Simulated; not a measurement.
# Single-point calculation of Ta₂CS₂

Ta₂CS₂ (P-3m1, 10 atoms in the cell), computed with DFT PBE+D3(BJ), scalar-relativistic, plane waves, PAW, no spin polarisation.

The structure derives from a Materials Project entry. It belongs to a series of runs on one base structure; here: the host in the larger cell, on the changed cell's mesh. Figures and captions count atoms from 1; the log counts them from 0 in places.

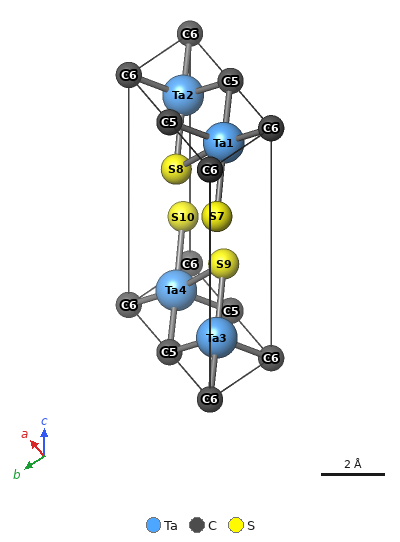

*The structure (ball-and-stick view of the cell of the calculation, seen at an oblique angle; atoms are numbered from 1 in the order of the input).*

### Input
```yaml
crystal:
  lattice:
    - [6.5078706543, -1.0e-10, 0.0]
    - [-1.6269676635, 2.8179906556, 0.0]
    - [0.0, 0.0, 8.4454688331]
  atoms:
    - { symbol: Ta, position: [0.3333333333, 0.3333333333, 0.8596043235] }
    - { symbol: Ta, position: [0.8333333333, 0.3333333333, 0.8596043235] }
    - { symbol: Ta, position: [0.1666666667, 0.6666666667, 0.1403956765] }
    - { symbol: Ta, position: [0.6666666667, 0.6666666667, 0.1403956765] }
    - { symbol: C, position: [0.5, 0.0, 0.0] }
    - { symbol: C, position: [0.0, 0.0, 0.0] }
    - { symbol: S, position: [0.1666666667, 0.6666666667, 0.6674190833] }
    - { symbol: S, position: [0.6666666667, 0.6666666667, 0.6674190833] }
    - { symbol: S, position: [0.3333333333, 0.3333333333, 0.3325809167] }
    - { symbol: S, position: [0.8333333333, 0.3333333333, 0.3325809167] }
basis:
  ecutwfc: 420
kpoints:
  mp_grid: { grid: [10, 10, 4] }
hamiltonian:
  xc: pbe
  dispersion: d3bj
scf:
  occupations: { method: gaussian, width: 0.1 }
output:
  forces: true
  stress: true
  eigenvalues: true
```

Launched with:
```bash
dft run input.yaml --threads 2 --pin off --max-ram 5120MiB --backend cpu --events-out ev --progress --plain --runs-dir out
```

### Output
```
Engine: dft, x86_64-unknown-linux-gnu
Pseudopotentials: kind: paw
Pseudopotential: Ta, paw, valence charge 13, recommended cutoff 420 eV (normal), Ta.paw
Pseudopotential: C, paw, valence charge 4, recommended cutoff 420 eV (normal), C.paw
Pseudopotential: S, paw, valence charge 6, recommended cutoff 420 eV (normal), S.paw
Functional definition: PBE
  parameter kappa = 0.804
  parameter beta = 0.06672455060314922
  exchange = pbe_x(kappa = kappa, mu = beta*pi^2/3)
  correlation = pbe_c(beta = beta)
Crystal: 10 atoms, lattice volume = 154.882 Å³
Basis set: ecut = 420 eV, 3045 PW (Γ), exchange–correlation on 90×48×120 points (8 copies of the dense FFT grid, shifted against one another)
Bands: 52, of which v1, the nominal top of the filled ones, is band 42 counted from 1 (41 counted from 0)
Symmetry: 8 space group operations
Space group: P-3m1 (ITA 164), of the structure as read, at distance tolerance 5.4e-5 Å
k-points: 132 of 400
Non-local potential: Ta, projectors of the file, l = 0: 3, l = 1: 2, l = 2: 2, l = 3: 1
Non-local potential: C, projectors of the file, l = 0: 2, l = 1: 2, l = 2: 1
Non-local potential: S, projectors of the file, l = 0: 2, l = 1: 2, l = 2: 2
PAW form: soft (Blöchl's): semilocal exchange-correlation on the pseudo side does not see the compensation charge
PAW one-centre angular grid: Ta, 590 points (default); XC on 64 Gauss nodes
PAW one-centre angular grid: C, 110 points (default); XC on 64 Gauss nodes
PAW one-centre angular grid: S, 110 points (default); XC on 64 Gauss nodes
Initial density: superposition of atomic densities (neutral atoms: chi_scale 0, normalization atom), corrected by the library's trained network
Initial wavefunctions: pseudopotential atomic-orbital guess
Functional: x = pbe(κ = 0.804, μ = 0.2195149727645171), c = pbe(β = 0.06672455060314922)
SCF iter   1: F=—  HF=-43852.762728 eV  |F-HF|=—  |Δ(HF+E_count)|=         —  Δρ=4.34e-3  dr2=2.07e-1  ethr=1.77e-3  ⟨swp⟩=6.8  Hψ=28435  notcnv=0
preconditioner: auto → Kerker (q_TF=auto, 2.464 Å⁻¹)  [metal: Δε(μ)=0.001 eV  Ē_g=8.123 eV  σ=0.100 eV  W_gap=0.00  n_scr=44 (ndim 8)  ℏωp=21.5 eV  f_vac=0.009  D(μ)=2.70/eV (n_scr^D=10)]
SCF iter   2: F=—  HF=-43852.748054 eV  |F-HF|=—  |Δ(HF+E_count)|=   1.47e-2  Δρ=2.23e-3  dr2=6.91e-2  ethr=2.47e-4  ⟨swp⟩=1.1  Hψ=7943  notcnv=0  defer=2
SCF iter   3: F=—  HF=-43852.741976 eV  |F-HF|=—  |Δ(HF+E_count)|=   6.08e-3  Δρ=7.59e-4  dr2=6.91e-3  ethr=8.23e-5  ⟨swp⟩=2.0  Hψ=7401  notcnv=0  defer=2
SCF iter   4: F=—  HF=-43852.741183 eV  |F-HF|=—  |Δ(HF+E_count)|=   7.93e-4  Δρ=2.63e-4  dr2=3.69e-4  ethr=8.23e-6  ⟨swp⟩=2.0  Hψ=8423  notcnv=0  defer=2
SCF iter   5: F=—  HF=-43852.741236 eV  |F-HF|=—  |Δ(HF+E_count)|=   5.34e-5  Δρ=9.26e-5  dr2=3.81e-5  ethr=4.39e-7  ⟨swp⟩=2.0  Hψ=9519  notcnv=0  defer=2
SCF iter   6: F=—  HF=-43852.741398 eV  |F-HF|=—  |Δ(HF+E_count)|=   1.62e-4  Δρ=5.24e-5  dr2=5.44e-6  ethr=4.53e-8  ⟨swp⟩=2.0  Hψ=9735  notcnv=0  defer=2
SCF iter   7: F=—  HF=-43852.741398 eV  |F-HF|=—  |Δ(HF+E_count)|=   1.57e-7  Δρ=1.59e-5  dr2=4.87e-7  ethr=6.48e-9  ⟨swp⟩=2.0  Hψ=9600  notcnv=0  defer=2
SCF iter   8: F=-43852.741398 eV  HF=-43852.741398 eV  |F-HF|=2.25e-8  |Δ(HF+E_count)|=   3.85e-7  Δρ=3.27e-6  dr2=1.76e-8  ethr=1.19e-10  ⟨swp⟩=11.5  Hψ=32033  notcnv=0
SCF 1 converged in 8 iterations: F = -43852.741398 eV  dr2 = 1.76e-8
  greatest PAW one-centre occupation: 0.999 electrons in one spin orbital (limit 2), on the Ta atom at site 3 (counted from 0), in its partial waves of l = 0
SCF converged after 8 iterations
Free energy (F): -43852.741398 eV
Harris-Foulkes:  -43852.741398 eV  (|F-HF|=2.25e-8)
Internal energy: -43852.728204 eV  (E = F + TS)
E sigma→0 (E₀):  -43852.734801 eV
Entropy (-TS):   -0.013194 eV (-1.319 meV/atom)
Fermi energy:    13.455457 eV
--- Per-component energies (eV) ---
  E_band       = -565.193500
  E_kinetic    = 2076.557439
  E_local      = -5804.878887  (includes V_loc(G=0)·N_el)
  E_nonlocal   = 225.294378
  E_hartree    = 2358.700105
  E_xc         = -1364.434059
  E_vxc        = -1293.180508  (∫ρ·V_xc dr)
  E_paw        = -36186.608195  (= ΣΔE_a)
  E_vpaw       = -486.386453  (= ΣTr[D̂ρ^β])
  E_aug_tail   = 0.000654  (compensation charges beyond the density's cutoff)
  E_ewald      = -5153.038377
  E_disp       = -4.321263  (pairwise vdW)
  E_smearing   = -0.013194  (= −TS)
  E_closure    = -0.000000  (closes the sum)
  Σ components = -43852.741398   (vs F -43852.741398, Δ=0.00e0)
--- Forces (eV/Å), atoms counted from 1 ---
  atom   1  Ta    -0.00770629    -0.00444923     0.01778461
  atom   2  Ta    -0.00770629    -0.00444923     0.01778461
  atom   3  Ta     0.00770629     0.00444923    -0.01778461
  atom   4  Ta     0.00770629     0.00444923    -0.01778461
  atom   5  C      0.00000000     0.00000000     0.00000000
  atom   6  C      0.00000000     0.00000000     0.00000000
  atom   7  S      0.00736049     0.00424958    -0.00273273
  atom   8  S      0.00736049     0.00424958    -0.00273273
  atom   9  S     -0.00736049    -0.00424958     0.00273273
  atom  10  S     -0.00736049    -0.00424958     0.00273273
  max |Σ_I F_I| component: 6.51e-18 eV/Å
--- Stress (GPa, compression-positive) ---
       -0.137284      -0.056916      -0.002049
       -0.056916      -0.071562      -0.001183
       -0.002049      -0.001183       0.035989
  P = ⅓ Tr σ = -0.0576 GPa (-0.576 kbar)
--- Band table (eV; the first three rows and the last of 132) ---
  k-point 0: bands = ["-55.0872", "-55.0543", "-55.0479", "-55.0412", "-21.9632", "-21.8864", "-21.8809", "-21.6331", "-21.5750", "-21.5040", "-21.5037", "-21.4858", "-21.4520", "-21.4310", "-21.4308", "-21.4172", "-1.3474", "-0.3413", "0.5829", "0.7042", "1.3444", "2.1596", "5.9217", "6.3958", "7.6142", "8.4576", "8.5141", "8.5147", "8.6048", "8.6755", "8.8864", "9.5281", "11.0128", "11.0531", "11.1039", "11.2293", "11.2301", "11.7272", "12.4636", "12.7528", "12.7529", "13.1713", "13.2773", "13.2784", "15.1282", "15.3052", "15.3055", "15.5919", "15.9982", "16.4725", "16.4730", "16.5861"]
  k-point 1: bands = ["-55.0872", "-55.0543", "-55.0479", "-55.0412", "-21.9632", "-21.8864", "-21.8809", "-21.6331", "-21.5750", "-21.5040", "-21.5037", "-21.4858", "-21.4520", "-21.4310", "-21.4307", "-21.4173", "-1.2557", "-0.5355", "0.5084", "0.7970", "1.5067", "2.1409", "5.8584", "6.1037", "7.6947", "8.5115", "8.5121", "8.6114", "8.6863", "8.8630", "9.1848", "9.4416", "10.8310", "10.8919", "11.2452", "11.2561", "11.2569", "11.6389", "11.8689", "12.7629", "12.7630", "13.2062", "13.2073", "13.5521", "15.0631", "15.3040", "15.3042", "15.5793", "16.0025", "16.5264", "16.5444", "16.5449"]
  k-point 2: bands = ["-55.0872", "-55.0543", "-55.0479", "-55.0412", "-21.9632", "-21.8864", "-21.8809", "-21.6331", "-21.5750", "-21.5040", "-21.5037", "-21.4858", "-21.4520", "-21.4310", "-21.4307", "-21.4173", "-1.0931", "-0.7846", "0.4657", "0.8588", "1.6572", "2.1213", "5.8009", "5.8629", "7.7626", "8.5088", "8.5095", "8.6975", "8.7697", "9.0291", "9.1486", "10.2774", "10.4530", "10.7466", "10.7971", "11.2679", "11.2839", "11.2847", "11.9853", "12.7784", "12.7785", "13.1295", "13.1307", "13.7287", "14.9992", "15.3049", "15.3052", "15.5737", "16.0079", "16.4862", "16.6128", "16.6133"]
  k-point 131: bands = ["-55.0543", "-55.0543", "-55.0412", "-55.0412", "-21.8829", "-21.8829", "-21.8361", "-21.8361", "-21.7294", "-21.7294", "-21.5862", "-21.5862", "-21.5333", "-21.5333", "-21.4343", "-21.4343", "0.6594", "0.6594", "0.8636", "0.8636", "1.8074", "1.8074", "6.9356", "6.9356", "7.7096", "7.7096", "8.4403", "8.4403", "8.5743", "8.5743", "8.9665", "8.9665", "9.4798", "9.4798", "9.9744", "9.9744", "10.3628", "10.3628", "10.4320", "10.4320", "13.3318", "13.3318", "13.8446", "13.8446", "16.0390", "16.0390", "16.2612", "16.2612", "16.2634", "16.2634", "17.2179", "17.2179"]
```

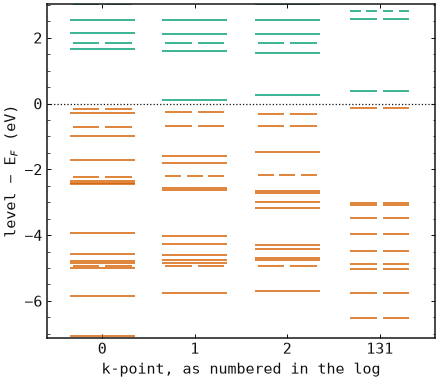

*Kohn–Sham levels near the Fermi level (dotted) at the few k-points that the log prints; levels within 0.02 eV of each other stand side by side.*

The system is metallic on the full mesh.

### Results in brief

- outcome: converged
- space group (tolerance 0.01 Å): P-3m1 (164)
- electrons treated: 84
- free energy: −43852.7414 eV
- Fermi energy: 13.455 eV
- gap on the k-point mesh: none (metallic)
- pressure: −0.06 GPa
- largest force (length of the vector): 0.020 eV/Å
- hardware: 2 threads of Intel Xeon (Sapphire Rapids), 16 GiB of memory available, shared host
- wall time: 21 s (CPU time 41 s)
- peak memory: 0.99 GiB

### Remarks

Spin–orbit coupling is left out, which matters for Ta.
